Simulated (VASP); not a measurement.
**Two runs on BN**

System: BN (R3m, 2 atoms in the cell).
Method of run A: Kohn-Sham DFT of a periodic cell, RPBE with D3, VASP PAW PBE potentials, recommended, no spin polarisation (VASP 6.6.1).

The structure derives from a Materials Project entry. 

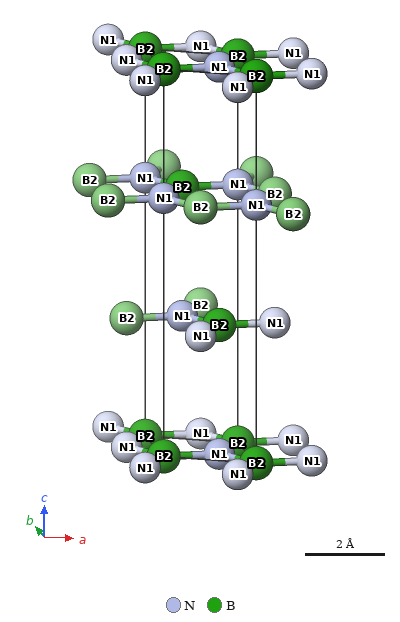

**Figure 1.** The starting structure (ball-and-stick view of the cell 3 times as large as that of the calculation, set on its symmetry axes, seen slightly off an axis; neighbours outside the cell are drawn fainter; atoms are numbered from 1 in the order of the input). Near neighbours in the crystal (not all of them lie inside the picture): N has 3 B at 1.44 Å; B has 3 N at 1.44 Å.

INCAR, run A:
```
SYSTEM = BN
PREC     = Accurate       ! precision mode
ENCUT    = 600            ! plane-wave cutoff, eV
EDIFF    = 1E-6           ! SCF threshold, eV
ISMEAR   = -1             ! smearing method
SIGMA    = 0.05           ! smearing width, eV
LREAL    = .False.        ! projectors in reciprocal space
LASPH    = .True.         ! aspherical terms in the spheres
NELM     = 80             ! most SCF steps
ALGO     = Normal         ! electronic algorithm
ISIF     = 3              ! what is computed and relaxed
LWAVE    = .False.        ! write WAVECAR
LCHARG   = .False.        ! write CHGCAR
GGA      = RP             ! functional
IVDW     = 11             ! dispersion correction
IBRION   = 2              ! ionic algorithm
NSW      = 40             ! ionic steps
EDIFFG   = -0.02          ! ionic threshold
```

KPOINTS, run A:
```
Automatic mesh
0
Gamma
  12 12 12
  0 0 0
```

POSCAR, run A:
```
BN
1.0
    1.2511217832      0.7223354983      3.3729344033
   -1.2511217832      0.7223354983      3.3729344033
    0.0000000000     -1.4446709966      3.3729344033
N B
1 1
Direct
    0.6672382000      0.6672382000      0.6672382000
    0.0003288000      0.0003288000      0.0003288000
```

Launched with:
```bash
cat potpaw_PBE.64/N/POTCAR potpaw_PBE.64/B/POTCAR > POTCAR
mpirun -np 1 vasp_std > vasp.out
```

Hardware: 1 thread of AMD EPYC (Zen 3), 64 GiB of memory available, shared host.

OSZICAR and lines of OUTCAR (run A):
```
N       E                     dE             d eps       ncg     rms          rms(c)
DAV:   1     0.182615722435E+02    0.18262E+02   -0.52084E+03  3072   0.105E+03
DAV:   2    -0.180276149647E+02   -0.36289E+02   -0.35020E+02  4112   0.196E+02
DAV:   3    -0.185698324070E+02   -0.54222E+00   -0.54222E+00  3680   0.293E+01
DAV:   4    -0.185712550663E+02   -0.14227E-02   -0.14227E-02  4936   0.127E+00
DAV:   5    -0.185712553990E+02   -0.33270E-06   -0.33270E-06  3640   0.166E-02    0.801E+00
DAV:   6    -0.170184229166E+02    0.15528E+01   -0.62137E+00  4344   0.182E+01    0.374E+00
DAV:   7    -0.168775407434E+02    0.14088E+00   -0.21385E-01  4280   0.405E+00    0.222E+00
[...]
DAV:   4    -0.168404279896E+02    0.24594E-04   -0.69066E-05  4568   0.682E-02    0.760E-03
DAV:   5    -0.168404288020E+02   -0.81243E-06   -0.37895E-06  3352   0.172E-02
  10 F= -.17185651E+02 E0= -.17185651E+02  d E =0.902899E-04
       N       E                     dE             d eps       ncg     rms          rms(c)
DAV:   1    -0.168421672781E+02   -0.17393E-02   -0.39645E-02  3032   0.189E+00    0.102E-01
DAV:   2    -0.168418374751E+02    0.32980E-03   -0.82904E-04  4232   0.262E-01    0.490E-02
DAV:   3    -0.168417355257E+02    0.10195E-03   -0.18441E-04  4064   0.108E-01    0.176E-02
DAV:   4    -0.168417261876E+02    0.93381E-05   -0.26475E-05  4592   0.420E-02    0.467E-03
DAV:   5    -0.168417263380E+02   -0.15040E-06   -0.14860E-06  2704   0.107E-02
  11 F= -.17185800E+02 E0= -.17185800E+02  d E =-.580244E-04
[... from OUTCAR:]
  energy without entropy =      -16.84172634  energy(sigma->0) =      -16.84172634
 E-fermi :   3.4293     XC(G=0):  -9.9173     alpha+bet :-11.0261
  external pressure =       -1.41 kB  Pullay stress =        0.00 kB
  free  energy   TOTEN  =       -17.1857995647 eV
  energy  without entropy=      -17.1857995646  energy(sigma->0) =      -17.18579956
```

For run B the input was changed thus:
```diff
+EDIFFG   = -0.01          ! ionic threshold
+IVDW     = 13             ! dispersion correction
+NSW      = 60             ! ionic steps
-IVDW     = 11             ! dispersion correction
-NSW      = 40             ! ionic steps
-EDIFFG   = -0.02          ! ionic threshold
-Automatic mesh
+k-points
```

Predict how the results change.

The total energies belong to different models, so their difference says nothing on which is more stable or more accurate. The gap on the mesh goes from 4.29 to 4.07 eV. The volume per atom goes from 8.97 to 8.29 Å³. The SCF takes 95 iterations over all geometry steps against 70. On the same kind of shared host run B took about 1.7 times as long.

OSZICAR and lines of OUTCAR (run B):
```
N       E                     dE             d eps       ncg     rms          rms(c)
DAV:   1     0.182615722435E+02    0.18262E+02   -0.52084E+03  3072   0.105E+03
DAV:   2    -0.180276149647E+02   -0.36289E+02   -0.35020E+02  4112   0.196E+02
DAV:   3    -0.185698324070E+02   -0.54222E+00   -0.54222E+00  3680   0.293E+01
DAV:   4    -0.185712550663E+02   -0.14227E-02   -0.14227E-02  4936   0.127E+00
DAV:   5    -0.185712553990E+02   -0.33270E-06   -0.33270E-06  3640   0.166E-02    0.801E+00
DAV:   6    -0.170184229166E+02    0.15528E+01   -0.62137E+00  4344   0.182E+01    0.374E+00
DAV:   7    -0.168775407434E+02    0.14088E+00   -0.21385E-01  4280   0.405E+00    0.222E+00
[...]
DAV:   4    -0.167838521166E+02    0.96131E-05   -0.28422E-05  4816   0.498E-02    0.538E-03
DAV:   5    -0.167838520034E+02    0.11313E-06   -0.13784E-06  2472   0.114E-02
  12 F= -.17597595E+02 E0= -.17597595E+02  d E =0.783179E-03
       N       E                     dE             d eps       ncg     rms          rms(c)
DAV:   1    -0.167828864449E+02    0.96567E-03   -0.76392E-02  3048   0.279E+00    0.107E-01
DAV:   2    -0.167827039774E+02    0.18247E-03   -0.84518E-04  4640   0.309E-01    0.586E-02
DAV:   3    -0.167826401138E+02    0.63864E-04   -0.11153E-04  3912   0.880E-02    0.179E-02
DAV:   4    -0.167826348792E+02    0.52345E-05   -0.18737E-05  4832   0.405E-02    0.437E-03
DAV:   5    -0.167826352160E+02   -0.33675E-06   -0.78377E-07  2016   0.894E-03
  13 F= -.17598414E+02 E0= -.17598414E+02  d E =-.358999E-04
[... from OUTCAR:]
  energy without entropy =      -16.78263522  energy(sigma->0) =      -16.78263522
 E-fermi :   4.1909     XC(G=0): -10.4498     alpha+bet :-11.9301
  external pressure =        0.07 kB  Pullay stress =        0.00 kB
  free  energy   TOTEN  =       -17.5984139250 eV
  energy  without entropy=      -17.5984139250  energy(sigma->0) =      -17.59841392
```

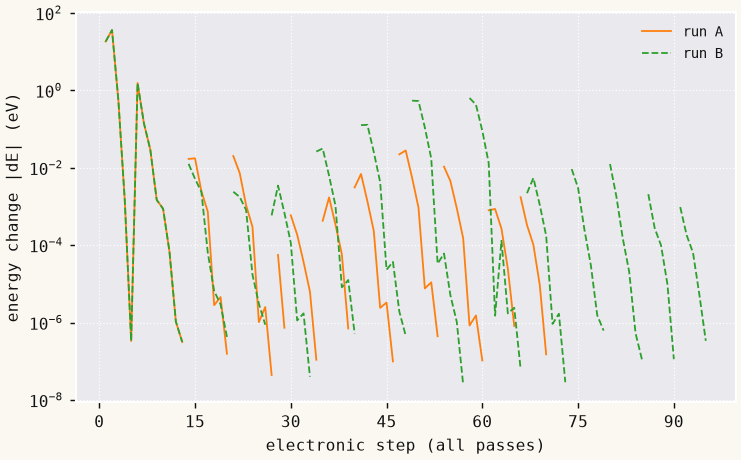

**Figure 2.** Convergence of the two runs: energy change |dE| against the electronic step. A break in a curve parts two SCF passes. Run A takes 70 steps in all, and run B takes 95.

The two runs side by side:

| quantity | run A | run B |
| --- | --- | --- |
| outcome | converged | converged |
| free energy per atom (eV) | −8.5929 | −8.7992 |
| gap on the mesh (eV) | 4.29 | 4.07 |
| pressure (GPa) | −0.14 | 0.01 |
| volume per atom (Å³) | 8.97 | 8.29 |
| largest force (eV/Å) | 0.004 | 0.001 |
| SCF iterations | 70 | 95 |
| irreducible k-points | 189 | 189 |

For run B: The volume changed by more than 5 % on the plane waves of the start, so the result carries a basis error; a second relaxation from the end is advised.

Wall-clock times with 2 atoms in the input: RPBE+D3 cell relaxation, 7.6 min; RPBE+D4 cell relaxation, 13 min. They ran on one MPI rank of AMD EPYC 7R43 (Zen 3). Each time covers all that its run computed. The machines were shared with other jobs, which can slow a run.
